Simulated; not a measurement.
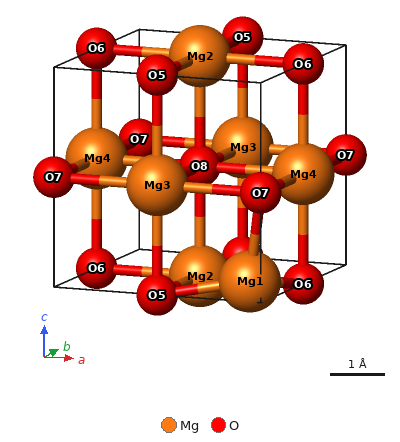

The input geometry of the first run (ball-and-stick view of the cell of the calculation, seen slightly off an axis; atoms are numbered from 1 in the order of the input). An atom can appear more than once, as a periodic image.

# Two runs on MgO

System: MgO (Cm, 8 atoms in the cell).
Method of the first run: DFT PBEsol, scalar-relativistic, plane waves, PAW, PAW set soft_1, no spin polarisation.

The structure derives from an entry of the Crystallography Open Database. Text and figures count atoms from 1; the logs count them from 0 in places.

### Input, the first run
```yaml
crystal:
  lattice:
    - [4.2149416169, 0.0, 0.0]
    - [0.0, -4.2149416169, 0.0]
    - [0.0, 0.0, -4.2149416169]
  atoms:
    - { symbol: Mg, position: [-0.088913828, 0.088913828, 0.0754458849] }
    - { symbol: Mg, position: [0.5, 0.5, 0.0] }
    - { symbol: Mg, position: [0.5, 0.0, 0.5] }
    - { symbol: Mg, position: [0.0, 0.5, 0.5] }
    - { symbol: O, position: [0.5, 0.0, 0.0] }
    - { symbol: O, position: [0.0, 0.5, 0.0] }
    - { symbol: O, position: [0.0, 0.0, 0.5] }
    - { symbol: O, position: [0.5, 0.5, 0.5] }
basis:
  ecutwfc: 420
kpoints:
  mp_grid: { grid: [6, 6, 6] }
hamiltonian:
  xc: pbesol
  pseudopotentials: { kind: paw, paw: { folder: soft_1 } }
scf:
  occupations: { method: gaussian, width: 0.05 }
output:
  forces: true
  stress: true
  eigenvalues: true
  write_density: true
  write_potential: true
  elf: true
  volumetric_format: npy
```

Launched with:
```bash
dft run input.yaml --threads 2 --pin off --max-ram 4096MiB --backend cpu --events-out ev --progress --plain --runs-dir out
```

Hardware: 2 threads of Arm Neoverse N1, 98 GiB of memory available, shared host.

### Output, shortened to warnings, some set-up lines, iterations and results (the first run)
```
Warning: [file] the record states the generating functional pbe (its physics header spells it `PBE`), which answers neither for hamiltonian.xc's functional nor for the pbesol family's — results may be inconsistent (PPs are generated against a specific XC)
Warning: [file] the record states the generating functional pbe (its physics header spells it `PBE`), which answers neither for hamiltonian.xc's functional nor for the pbesol family's — results may be inconsistent (PPs are generated against a specific XC)
Basis set: ecut = 420 eV, 1419 PW (Γ), exchange–correlation on 60×60×60 points (8 copies of the dense FFT grid, shifted against one another)
Symmetry: 2 space group operations
k-points: 68 of 216 (time reversal used)
Initial density: superposition of atomic densities (chi_scale 0.1, normalization cell, long waves kept (reshape's long-wave potential 0.02 eV rms))
[...]
SCF iter   1: F=—  HF=-9901.912319 eV  |F-HF|=—  |Δ(HF+E_count)|=         —  Δρ=7.28e-2  dr2=2.56e0  ethr=3.10e-3  ⟨swp⟩=6.4  Hψ=12245  notcnv=0  defer=2
SCF iter   2: F=—  HF=-9901.558983 eV  |F-HF|=—  |Δ(HF+E_count)|=   3.53e-1  Δρ=3.65e-2  dr2=7.53e-1  ethr=3.10e-3  ⟨swp⟩=2.1  Hψ=4974  notcnv=0  defer=185
SCF iter   3: F=—  HF=-9901.602848 eV  |F-HF|=—  |Δ(HF+E_count)|=   4.39e-2  Δρ=1.14e-2  dr2=6.12e-2  ethr=1.18e-3  ⟨swp⟩=2.3  Hψ=4749  notcnv=0  defer=185
SCF iter   4: F=—  HF=-9901.600625 eV  |F-HF|=—  |Δ(HF+E_count)|=   2.22e-3  Δρ=3.99e-3  dr2=9.63e-3  ethr=9.56e-5  ⟨swp⟩=2.1  Hψ=3981  notcnv=0  defer=185
SCF iter   5: F=—  HF=-9901.600154 eV  |F-HF|=—  |Δ(HF+E_count)|=   4.72e-4  Δρ=9.43e-4  dr2=5.25e-4  ethr=1.50e-5  ⟨swp⟩=2.0  Hψ=4107  notcnv=0  defer=185
SCF iter   6: F=—  HF=-9901.600332 eV  |F-HF|=—  |Δ(HF+E_count)|=   1.79e-4  Δρ=4.73e-4  dr2=1.08e-4  ethr=8.20e-7  ⟨swp⟩=2.0  Hψ=3631  notcnv=0  defer=185
SCF iter   7: F=—  HF=-9901.600345 eV  |F-HF|=—  |Δ(HF+E_count)|=   1.22e-5  Δρ=6.72e-5  dr2=2.78e-6  ethr=1.69e-7  ⟨swp⟩=2.0  Hψ=3461  notcnv=0  defer=185
SCF iter   8: F=—  HF=-9901.599382 eV  |F-HF|=—  |Δ(HF+E_count)|=   9.62e-4  Δρ=1.74e-5  dr2=2.21e-7  ethr=4.34e-9  ⟨swp⟩=2.0  Hψ=4797  notcnv=0  defer=185
SCF iter   9: F=-9901.599382 eV  HF=-9901.599382 eV  |F-HF|=3.51e-8  |Δ(HF+E_count)|=   1.33e-8  Δρ=9.09e-6  dr2=4.59e-8  ethr=1.56e-10  ⟨swp⟩=15.2  Hψ=22104  notcnv=0
SCF 1 converged in 9 iterations: F = -9901.599382 eV  dr2 = 4.59e-8
SCF converged after 9 iterations
Free energy (F): -9901.599382 eV
Harris-Foulkes:  -9901.599382 eV  (|F-HF|=3.51e-8)
Internal energy: -9901.599382 eV  (E = F + TS)
E sigma→0 (E₀):  -9901.599382 eV
Fermi energy:    10.160567 eV
--- Per-component energies (eV) ---
  E_band       = -1179.115815
  E_kinetic    = 974.484896
  E_local      = -6921.670246  (includes V_loc(G=0)·N_el)
  E_nonlocal   = 991.279662
  E_hartree    = 2312.441200
  E_xc         = -398.518076
  E_vxc        = -513.355366  (∫ρ·V_xc dr)
  E_paw        = -1783.850513  (= ΣΔE_a)
  E_vpaw       = -334.738408  (= ΣTr[D̂ρ^β])
  E_aug_tail   = 0.002884  (compensation charges beyond the density's cutoff)
  E_ewald      = -5076.145789
  E_core_change = 0.376601  (= ΣΔE_core)
  E_smearing   = -0.000000  (= −TS)
  E_closure    = -0.000000  (closes the sum)
  Σ components = -9901.599382   (vs F -9901.599382, Δ=0.00e0)
--- Forces (eV/Å), atoms counted from 1 ---
  atom   1  Mg     3.96591957     3.96591957     2.66737180
  atom   2  Mg    -1.22654788    -1.22654788     0.36414731
  atom   3  Mg    -1.10851382     0.39142463    -1.01215828
  atom   4  Mg     0.39142463    -1.10851382    -1.01215828
  atom   5  O     -1.73657433    -0.13852452    -0.10654947
  atom   6  O     -0.13852452    -1.73657433    -0.10654947
  atom   7  O     -0.31262278    -0.31262278    -0.94758049
  atom   8  O      0.16543819     0.16543819     0.15339489
  max |Σ_I F_I| component: 8.20e-5 eV/Å
--- Stress (GPa, compression-positive) ---
       11.043102      -1.750903      -1.214841
       -1.750903      11.043102      -1.214841
       -1.214840      -1.214840       7.782474
  P = ⅓ Tr σ = 9.9562 GPa (99.562 kbar)
```

The input of the second run differs as follows (lines with − go, lines with + come):
```diff
-    - { symbol: Mg, position: [-0.088913828, 0.088913828, 0.0754458849] }
+    - { symbol: Mg, position: [-0.088913828, 0.088913828, 0.0251486283] }
```

What does this change do to the results?

With the same functional and potentials, the second run lies 38.4 meV per atom lower. The gap on the mesh goes from 4.49 to 4.54 eV. The pressure goes from 9.96 to 8.45 GPa. The largest force goes from 6.211 to 6.510 eV/Å. The number of SCF iterations is the same.

### Output, shortened to warnings, some set-up lines, iterations and results (the second run)
```
Warning: [file] the record states the generating functional pbe (its physics header spells it `PBE`), which answers neither for hamiltonian.xc's functional nor for the pbesol family's — results may be inconsistent (PPs are generated against a specific XC)
Warning: [file] the record states the generating functional pbe (its physics header spells it `PBE`), which answers neither for hamiltonian.xc's functional nor for the pbesol family's — results may be inconsistent (PPs are generated against a specific XC)
Basis set: ecut = 420 eV, 1419 PW (Γ), exchange–correlation on 60×60×60 points (8 copies of the dense FFT grid, shifted against one another)
Symmetry: 2 space group operations
k-points: 68 of 216 (time reversal used)
Initial density: superposition of atomic densities (chi_scale 0.1, normalization cell, long waves kept (reshape's long-wave potential 0.02 eV rms))
[...]
SCF iter   1: F=—  HF=-9902.176573 eV  |F-HF|=—  |Δ(HF+E_count)|=         —  Δρ=7.31e-2  dr2=2.48e0  ethr=3.10e-3  ⟨swp⟩=6.4  Hψ=12186  notcnv=0  defer=4
SCF iter   2: F=—  HF=-9901.852987 eV  |F-HF|=—  |Δ(HF+E_count)|=   3.24e-1  Δρ=3.64e-2  dr2=7.18e-1  ethr=3.10e-3  ⟨swp⟩=2.3  Hψ=5092  notcnv=0  defer=184
SCF iter   3: F=—  HF=-9901.913880 eV  |F-HF|=—  |Δ(HF+E_count)|=   6.09e-2  Δρ=1.31e-2  dr2=8.42e-2  ethr=1.12e-3  ⟨swp⟩=2.2  Hψ=4663  notcnv=0  defer=184
SCF iter   4: F=—  HF=-9901.907035 eV  |F-HF|=—  |Δ(HF+E_count)|=   6.84e-3  Δρ=3.96e-3  dr2=9.22e-3  ethr=1.32e-4  ⟨swp⟩=2.1  Hψ=3852  notcnv=0  defer=185
SCF iter   5: F=—  HF=-9901.907187 eV  |F-HF|=—  |Δ(HF+E_count)|=   1.51e-4  Δρ=9.79e-4  dr2=5.66e-4  ethr=1.44e-5  ⟨swp⟩=2.0  Hψ=3915  notcnv=0  defer=184
SCF iter   6: F=—  HF=-9901.907390 eV  |F-HF|=—  |Δ(HF+E_count)|=   2.03e-4  Δρ=4.45e-4  dr2=9.10e-5  ethr=8.85e-7  ⟨swp⟩=2.0  Hψ=3631  notcnv=0  defer=184
SCF iter   7: F=—  HF=-9901.906423 eV  |F-HF|=—  |Δ(HF+E_count)|=   9.67e-4  Δρ=6.96e-5  dr2=2.61e-6  ethr=1.42e-7  ⟨swp⟩=2.0  Hψ=3651  notcnv=0  defer=184
SCF iter   8: F=—  HF=-9901.906425 eV  |F-HF|=—  |Δ(HF+E_count)|=   1.75e-6  Δρ=4.32e-5  dr2=9.98e-7  ethr=4.08e-9  ⟨swp⟩=2.0  Hψ=4437  notcnv=0  defer=184
SCF iter   9: F=-9901.906425 eV  HF=-9901.906425 eV  |F-HF|=3.54e-8  |Δ(HF+E_count)|=   2.29e-7  Δρ=9.42e-6  dr2=5.76e-8  ethr=1.56e-10  ⟨swp⟩=13.0  Hψ=20171  notcnv=0
SCF 1 converged in 9 iterations: F = -9901.906425 eV  dr2 = 5.76e-8
SCF converged after 9 iterations
Free energy (F): -9901.906425 eV
Harris-Foulkes:  -9901.906425 eV  (|F-HF|=3.54e-8)
Internal energy: -9901.906425 eV  (E = F + TS)
E sigma→0 (E₀):  -9901.906425 eV
Fermi energy:    10.154299 eV
--- Per-component energies (eV) ---
  E_band       = -1177.924359
  E_kinetic    = 973.889561
  E_local      = -6891.061053  (includes V_loc(G=0)·N_el)
  E_nonlocal   = 991.199924
  E_hartree    = 2298.211616
  E_xc         = -398.325651
  E_vxc        = -513.102767  (∫ρ·V_xc dr)
  E_paw        = -1784.077960  (= ΣΔE_a)
  E_vpaw       = -335.267871  (= ΣTr[D̂ρ^β])
  E_aug_tail   = 0.002953  (compensation charges beyond the density's cutoff)
  E_ewald      = -5092.122415
  E_core_change = 0.376601  (= ΣΔE_core)
  E_smearing   = -0.000000  (= −TS)
  E_closure    = -0.000000  (closes the sum)
  Σ components = -9901.906425   (vs F -9901.906425, Δ=0.00e0)
--- Forces (eV/Å), atoms counted from 1 ---
  atom   1  Mg     4.58609754     4.58609754     0.56267076
  atom   2  Mg    -1.29515160    -1.29515160     0.12807514
  atom   3  Mg    -0.90830434     0.32901300    -0.33356202
  atom   4  Mg     0.32901300    -0.90830434    -0.33356202
  atom   5  O     -2.22843083    -0.06812349    -0.00652497
  atom   6  O     -0.06812349    -2.22843083    -0.00652497
  atom   7  O     -0.54984031    -0.54984031    -0.06288608
  atom   8  O      0.13470293     0.13470293     0.05230871
  max |Σ_I F_I| component: 3.71e-5 eV/Å
--- Stress (GPa, compression-positive) ---
       11.973349      -2.044002      -0.312709
       -2.044002      11.973349      -0.312709
       -0.312709      -0.312709       1.416584
  P = ⅓ Tr σ = 8.4544 GPa (84.544 kbar)
```

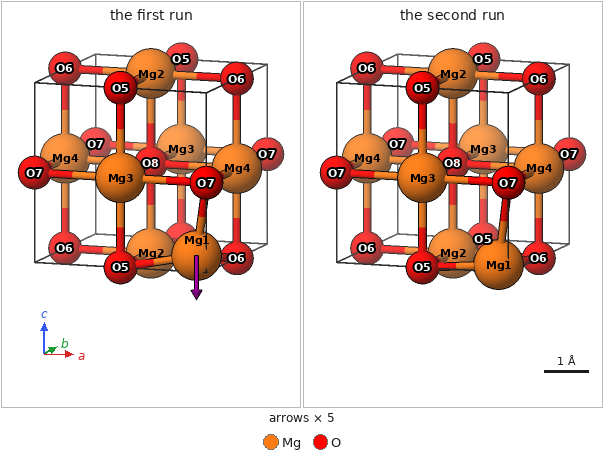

The two input geometries at one scale (ball-and-stick view of the cell of the calculation, seen slightly off an axis). The pink arrows on the first give the shifts of the atoms relative to the cell, magnified 5 times. Mg1 moves most: 0.21 Å. O stays in place. The cell stays as it was. Among the contacts that change: Mg1–O7 2.483 → 2.276 Å, Mg1–O5 1.801 → 1.776 Å.

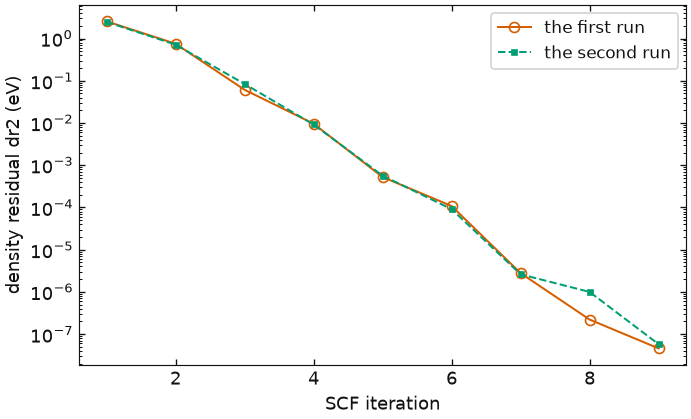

Convergence of the two runs: density residual dr2 against the SCF iteration. The first run takes 9 iterations in all, and the second run takes 9.

### The two runs side by side

| quantity | the first run | the second run |
| --- | --- | --- |
| outcome | converged | converged |
| free energy per atom (eV) | −1237.6999 | −1237.7383 |
| gap on the mesh (eV) | 4.49 | 4.54 |
| pressure (GPa) | 9.96 | 8.45 |
| largest force (eV/Å) | 6.211 | 6.510 |
| SCF iterations | 9 | 9 |
| irreducible k-points | 68 | 68 |
| plane waves at Γ | 1419 | 1419 |
| wall time (shared host) | 25 s | 25 s |

For both runs: Warnings: the PAW datasets were made with another functional. For the first run: The cell is under a pressure of 10.0 GPa at this level, so it is not at its volume of zero pressure.
